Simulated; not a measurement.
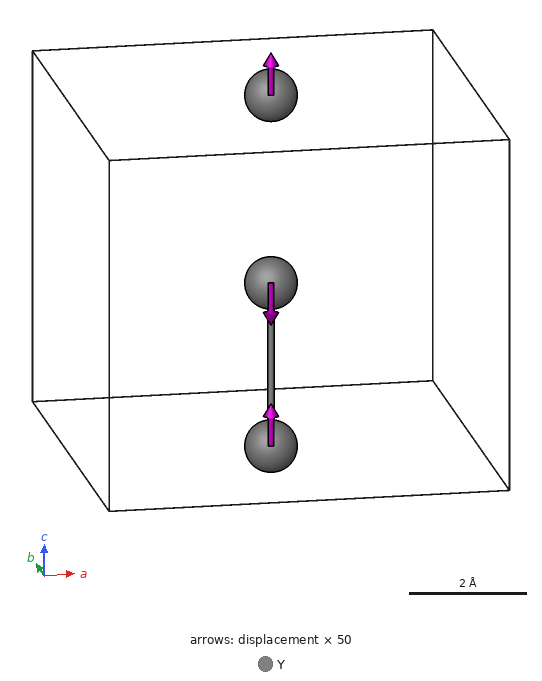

This is a relaxation of a wire of composition Y. The starting structure is drawn; purple arrows show the displacements (the part carried along by the change of the cell is left out), magnified 50 times.

The picture is a ball-and-stick view of the cell of the calculation, with the vacuum cut short, seen slightly off an axis.

Case: dimerised chain of atoms.

Computed with DFT PBEsol, scalar-relativistic, plane waves, PAW. Settings: plane-wave cutoff 420 eV; k-point mesh 1 × 1 × 11; occupations gaussian; smearing width 0.05 eV; collinear spin; cell relaxed at fixed a, b, alpha, beta, gamma; force threshold 0.01 eV/Å; at most 45 steps.

### What happened in the run?

The largest moves relative to the structure's centre, 0.016 Å, are those of Y atoms. Along the periodic axis the drawn cell goes c 6.264 → 6.056 Å (−3.3 %). Near-neighbour distances that change, for instance: Y–Y 2.913 → 2.785 Å, Y–Y 3.351 → 3.271 Å. The energy falls by 40.3 meV per cell of the calculation in 4 accepted moves (5 points after the start). Largest force component: 0.26 eV/Å at the start, 0.0066 eV/Å at the end. The SCF was repeated once at an unchanged geometry on a basis and grid sized afresh for the cell, which shifted the energy by less than 0.05 meV per cell of the calculation at most. The run took 29 s on 2 threads of Intel(R) Xeon(R) Platinum 8375C CPU @ 2.90GHz (Ice Lake), on a shared host, peak memory 0.77 GiB.

Limits of the set-up: the k-point mesh may be coarse for a cell with partly filled bands.
